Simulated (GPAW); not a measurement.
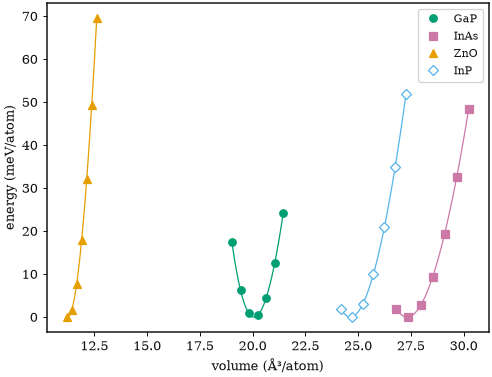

Computed with GPAW 26.7.0: PAW DFT in plane waves, on a grid or in atomic orbitals, no spin polarisation; energies at scaled volumes of the given cell, shape and fractions fixed, counted from the fit's minimum, third-order Birch-Murnaghan fit. Level: LDA.

- occupations: Fermi–Dirac
- smearing width: 0.05 eV
- potentials: PAW data sets made by gpaw setup for the functional

**Figure.** Energy against volume, with one curve for each compound, for GaP, InAs, InP and ZnO (all in space group P6_3mc (No. 186)).

Settings that differ: GaP: wave cutoff 600 eV, k mesh 6×6×3; InAs: wave cutoff 600 eV, k mesh 5×5×3; ZnO: wave cutoff 800 eV, k mesh 6×6×3; InP: wave cutoff 600 eV, k mesh 5×5×3.

The fitted equilibrium volumes, smallest first, are ZnO 11.233, GaP 20.069, InP 24.635, InAs 27.320 Å³/atom. The fitted bulk moduli, smallest first, are InAs 60.4, InP 72.4, GaP 92.2, ZnO 162.1 GPa.

Caveats: coarse k mesh (ZnO); the atomic fractions, and in a volume scan the shape, are frozen while scaling, which makes layered, chain and framework solids too stiff.

Run times: 4 timed runs behind this (LDA equation of state; inputs of 4 atoms) took 87 s to 3.4 min of wall time each, on one thread of Arm Neoverse V1 or Arm Neoverse V2. The hosts were shared with other jobs.
